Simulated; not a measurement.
**Wannier-function calculation, with input and output: LaTe2 (part 2 of 2)**

LaTe2 (P4/nmm, 6 atoms in the cell); maximally localised Wannier functions of PBE bands, plane waves, PAW, no spin polarisation; cutoff 420 eV, 4×4×2 k-mesh, Fermi–Dirac smearing of 0.02 eV. The structure derives from an entry of the Crystallography Open Database. The geometry comes from this level: r2SCAN. It belongs to a series of runs on one base structure; here: metal d and anion p.

Geometry of the input (Å; fractional positions):
```
4.5809  0.0000  0.0000
0.0000  4.5809  0.0000
0.0000  0.0000  9.2621
La 0.5000  0.0000  0.2731
La 0.0000  0.5000  0.7269
Te 0.0000  0.0000  0.0000
Te 0.5000  0.5000  0.0000
Te 0.5000  0.0000  0.6333
Te 0.0000  0.5000  0.3667
```

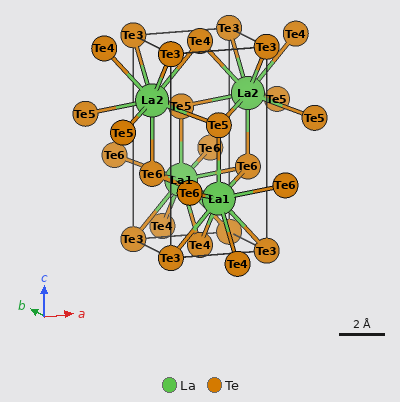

*The input geometry (ball-and-stick view of the cell of the calculation, seen slightly off an axis; bonded neighbours outside the cell are drawn too; atoms are numbered from 1 in the order of the input).*

Output, continued
```
  k-point 1: bands = ["-26.5661", "-26.5434", "-26.5150", "-26.4863", "-26.4445", "-26.4445", "-26.4313", "-26.4313", "-26.4170", "-26.3884", "-25.5868", "-25.5852", "-25.5762", "-25.5754", "-25.5563", "-25.5563", "-25.5550", "-25.5544", "-25.5544", "-25.5531", "-22.4827", "-22.4803", "-6.2901", "-6.2696", "-6.1555", "-6.1555", "-6.1503", "-6.1503", "-2.0222", "-0.3642", "0.2643", "1.1590", "6.3711", "6.4491", "6.4491", "8.1797", "8.4270", "8.5044", "8.5044", "9.0926", "9.6862", "9.6862", "11.0335", "11.4402", "11.4402", "11.5253", "12.0262", "12.0931", "12.0931"]
  k-point 2: bands = ["-26.5546", "-26.5390", "-26.5189", "-26.4982", "-26.4427", "-26.4426", "-26.4334", "-26.4332", "-26.4127", "-26.3925", "-25.5867", "-25.5856", "-25.5758", "-25.5752", "-25.5562", "-25.5560", "-25.5548", "-25.5546", "-25.5545", "-25.5532", "-22.4798", "-22.4770", "-6.3134", "-6.2640", "-6.2544", "-6.1940", "-6.1460", "-6.1350", "-1.7318", "0.0078", "0.3212", "0.4586", "6.2141", "6.8792", "7.0793", "7.5536", "8.0352", "8.2435", "8.3379", "8.8278", "8.9750", "10.0221", "10.1970", "10.3802", "11.5562", "11.8460", "11.9476", "12.1712", "12.1750"]
  k-point 11: bands = ["-26.5306", "-26.5306", "-26.5282", "-26.5282", "-26.4462", "-26.4462", "-26.4301", "-26.4301", "-26.3983", "-26.3983", "-25.5874", "-25.5874", "-25.5748", "-25.5748", "-25.5566", "-25.5566", "-25.5543", "-25.5543", "-25.5534", "-25.5534", "-22.4677", "-22.4677", "-6.2945", "-6.2945", "-6.2872", "-6.2872", "-6.1952", "-6.1952", "-0.4830", "-0.4830", "0.1328", "0.1328", "5.0527", "5.0527", "7.3083", "7.3083", "7.7273", "7.7273", "8.7336", "8.7336", "8.9993", "8.9993", "12.0959", "12.0959", "12.0974", "12.0974", "12.1154", "12.1154", "12.1835"]
Wannier search: line search 1 of at most 3000: gauge-dependent spread (as the search counts it) 6.3998804 Å², largest recent change 1.2e0 Å² and fall left 2.4e-3 Å² against conv_tol 1.0e-8 Å², 0 stops escaped
```

File rho_z.tsv
```
# z_ang	rho[e/angstrom^3]
# format = dft-planar-average/11
# lattice	4.580858220	0.000000000	0.000000000
# lattice	0.000000000	4.580858220	0.000000000
# lattice	0.000000000	0.000000000	9.262111681
# sites	6
# site	57	2.290429110	0.000000000	2.529747176
# site	57	0.000000000	2.290429110	6.732364505
# site	52	0.000000000	0.000000000	0.000000000
# site	52	2.290429110	2.290429110	0.000000000
# site	52	2.290429110	0.000000000	5.866150255
# site	52	0.000000000	2.290429110	3.395961426
0.000000	1.435810e0
0.144720	1.330750e0
0.289441	1.061797e0
0.434161	7.394411e-1
0.578882	4.737758e-1
0.723602	3.142760e-1
0.868323	2.348576e-1
1.013043	1.865431e-1
1.157764	1.521468e-1
1.302484	1.329812e-1
1.447205	1.308345e-1
1.591925	1.478584e-1
1.736646	1.825129e-1
1.881366	2.277825e-1
2.026087	2.735043e-1
2.170807	3.140338e-1
2.315528	3.503766e-1
2.460248	3.855597e-1
2.604969	4.223316e-1
2.749689	4.769526e-1
2.894410	5.697596e-1
3.039130	6.929461e-1
3.183851	8.042200e-1
3.328571	8.513166e-1
3.473292	8.030263e-1
3.618012	6.677948e-1
3.762733	4.900691e-1
3.907453	3.268158e-1
4.052174	2.169753e-1
4.196894	1.619245e-1
4.341615	1.365346e-1
4.486335	1.227215e-1
4.631056	1.181414e-1
4.775776	1.227215e-1
4.920497	1.365346e-1
5.065217	1.619245e-1
5.209938	2.169753e-1
5.354658	3.268158e-1
5.499379	4.900691e-1
5.644099	6.677948e-1
5.788820	8.030263e-1
5.933540	8.513166e-1
6.078261	8.042200e-1
6.222981	6.929461e-1
6.367702	5.697596e-1
6.512422	4.769526e-1
6.657143	4.223316e-1
6.801863	3.855597e-1
6.946584	3.503766e-1
7.091304	3.140338e-1
7.236025	2.735043e-1
7.380745	2.277825e-1
7.525466	1.825129e-1
7.670186	1.478584e-1
7.814907	1.308345e-1
7.959627	1.329812e-1
8.104348	1.521468e-1
8.249068	1.865431e-1
8.393789	2.348576e-1
8.538509	3.142760e-1
8.683230	4.737758e-1
8.827950	7.394411e-1
8.972671	1.061797e0
9.117391	1.330750e0
```

File v_z.tsv
```
# z_ang	v_es[eV]	v_tot[eV]
# format = dft-planar-average/11
# xc	pbe
# density_cutoff_ev	1680
# datasets	La=:simpson_from_first_knot:soft	Te=:simpson_from_first_knot:soft
# lattice	4.580858220	0.000000000	0.000000000
# lattice	0.000000000	4.580858220	0.000000000
# lattice	0.000000000	0.000000000	9.262111681
# sites	6
# site	57	2.290429110	0.000000000	2.529747176
# site	57	0.000000000	2.290429110	6.732364505
# site	52	0.000000000	0.000000000	0.000000000
# site	52	2.290429110	2.290429110	0.000000000
# site	52	2.290429110	0.000000000	5.866150255
# site	52	0.000000000	2.290429110	3.395961426
0.000000	1.035760e1	-1.875616e0
0.144720	9.793272e0	-2.346312e0
0.289441	8.433059e0	-3.411478e0
0.434161	7.051506e0	-4.294487e0
0.578882	6.381554e0	-4.316516e0
0.723602	6.802443e0	-3.217005e0
0.868323	8.168122e0	-1.226554e0
1.013043	9.766315e0	9.563629e-1
1.157764	1.074583e1	2.421771e0
1.302484	1.097973e1	2.990839e0
1.447205	1.069515e1	2.838997e0
1.591925	9.901063e0	1.964033e0
1.736646	8.618975e0	4.175420e-1
1.881366	7.084946e0	-1.530046e0
2.026087	5.638149e0	-3.466494e0
2.170807	4.497958e0	-5.115265e0
2.315528	3.606472e0	-6.488982e0
2.460248	2.702196e0	-7.846084e0
2.604969	1.851291e0	-9.079145e0
2.749689	1.475473e0	-9.761724e0
2.894410	1.967637e0	-9.470660e0
3.039130	3.398646e0	-8.061534e0
3.183851	5.438971e0	-5.819423e0
3.328571	7.445000e0	-3.423959e0
3.473292	8.798788e0	-1.558900e0
3.618012	9.319936e0	-4.658195e-1
3.762733	9.375650e0	1.835450e-1
3.907453	9.455353e0	7.341937e-1
4.052174	9.889004e0	1.527663e0
4.196894	1.075251e1	2.741960e0
4.341615	1.181840e1	4.057867e0
4.486335	1.262297e1	5.002419e0
4.631056	1.288359e1	5.308930e0
4.775776	1.262297e1	5.002419e0
4.920497	1.181840e1	4.057867e0
5.065217	1.075251e1	2.741960e0
5.209938	9.889004e0	1.527663e0
5.354658	9.455353e0	7.341937e-1
5.499379	9.375650e0	1.835450e-1
5.644099	9.319936e0	-4.658195e-1
5.788820	8.798788e0	-1.558900e0
5.933540	7.445000e0	-3.423959e0
6.078261	5.438971e0	-5.819423e0
6.222981	3.398646e0	-8.061534e0
6.367702	1.967637e0	-9.470660e0
6.512422	1.475473e0	-9.761724e0
6.657143	1.851291e0	-9.079145e0
6.801863	2.702196e0	-7.846084e0
6.946584	3.606472e0	-6.488982e0
7.091304	4.497958e0	-5.115265e0
7.236025	5.638149e0	-3.466494e0
7.380745	7.084946e0	-1.530046e0
7.525466	8.618975e0	4.175420e-1
7.670186	9.901063e0	1.964033e0
7.814907	1.069515e1	2.838997e0
7.959627	1.097973e1	2.990839e0
8.104348	1.074583e1	2.421771e0
8.249068	9.766315e0	9.563629e-1
8.393789	8.168122e0	-1.226554e0
8.538509	6.802443e0	-3.217005e0
8.683230	6.381554e0	-4.316516e0
8.827950	7.051506e0	-4.294487e0
8.972671	8.433059e0	-3.411478e0
9.117391	9.793272e0	-2.346312e0
```

File wannier.spreads.toml
```
omega_i_ang2 = 84.45014086388501
omega_d_ang2 = 0.1415585166224821
omega_od_ang2 = 6.253829166644138
omega_total_ang2 = 90.84552854715163
least_projectability = 0.5019411947091915
b_vectors_match_mmn = true
n_iter = 9
converged = true
rejected_fitted_steps = 0

[[wannier]]
r = [-0.0000000000055363642040838376, 0.000000000007583490562661608, -0.0000000000011602348145388586]
spread = 2.8246217293130558

[[wannier]]
r = [2.29042910985554, 2.29042910986146, 0.000000000006897270248405775]
spread = 2.824621729348932

[[wannier]]
r = [2.2904291098501166, 0.000000000006823206160615301, 5.862487722609411]
spread = 3.110952535526607

[[wannier]]
r = [-0.000000000010296491214971796, 2.2904291098542373, 3.3996239587871226]
spread = 3.1109525355287317

[[wannier]]
r = [2.2904291098490472, 0.000000000006010198755653993, 5.892027665163959]
spread = 3.183416203938222

[[wannier]]
r = [0.0000000000036120985979844144, 2.2904291098799985, 3.3700840162441494]
spread = 3.183416203960409

[[wannier]]
r = [-0.000000000005907004030351701, 2.2904291098458676, 3.370084016242594]
spread = 3.1834162039821408

[[wannier]]
r = [2.2904291098148075, -0.000000000013219467003575903, 5.892027665157207]
spread = 3.1834162039915412

[[wannier]]
r = [2.2904291098416274, 2.290429109849525, -0.023446279327589872]
spread = 3.3467021827997883

[[wannier]]
r = [2.2904291098549345, 2.2904291098535605, 0.0234462793226704]
spread = 3.3467021828247425

[[wannier]]
r = [0.0000000000155496857372931, -0.0000000000019918480350250674, 0.023446279322664628]
spread = 3.346702182843142

[[wannier]]
r = [-0.00000000000004143494586727535, -0.00000000000686382445943548, -0.023446279326347484]
spread = 3.3467021828592785

[[wannier]]
r = [0.000000000015432940490173682, 2.29042910986282, 6.711337177555643]
spread = 4.46023961063689

[[wannier]]
r = [2.290429109826866, -0.000000000010862010074859919, 2.550774503839916]
spread = 4.4602396106606985

[[wannier]]
r = [-0.000000000018471284742962575, 2.2904291098572362, 6.768347615775088]
spread = 5.293651905861566

[[wannier]]
r = [2.2904291098683474, 0.00000000004035302648076006, 2.493764065651798]
spread = 5.293651905934672

[[wannier]]
r = [2.2904291098787586, -0.000000000008324285362895234, 2.41991535135972]
spread = 5.530628784077598

[[wannier]]
r = [-0.000000000014682185295283467, 2.2904291098342506, 6.842196330058528]
spread = 5.5306287840918955

[[wannier]]
r = [2.2904291098824596, 0.000000000041930143547769415, 2.419915351336152]
spread = 5.530628784143831

[[wannier]]
r = [0.000000000010703348143305572, 2.290429109803964, 6.842196330043571]
spread = 5.530628784155567

[[wannier]]
r = [0.000000000014661330121707516, 2.290429109826458, 6.703600781110229]
spread = 5.61180415031729

[[wannier]]
r = [2.2904291098938137, -0.000000000040087031172778694, 2.558510900278612]
spread = 5.611804150354965

[[curvature_check]]
after_line_search = 9
omega_tilde_before_ang2 = 6.3953876832666205
krylov_steps = 53
lowest_ritz_value_ang2 = 0.008069038839942557
residual_ang2 = 4.618057307711823e-11
settled = true
outcome = "no-negative-curvature"
```

Results in brief

| quantity | value |
| --- | --- |
| outcome | converged |
| space group (tolerance 0.01 Å) | P4/nmm (129) |
| electrons treated | 86 |
| free energy | −40428.3753 eV |
| total spread of the Wannier functions | 90.846 Å² |
| Fermi energy | 10.580 eV |
| band gap | none (metallic) |
| hardware | 4 threads of Arm Neoverse V1, 24 GiB of memory available, shared host |
| wall time | 29 s (CPU time 1.9 min) |
| peak memory | 0.79 GiB |

Remarks

Warnings of the run: the eigensolver left some states unconverged.
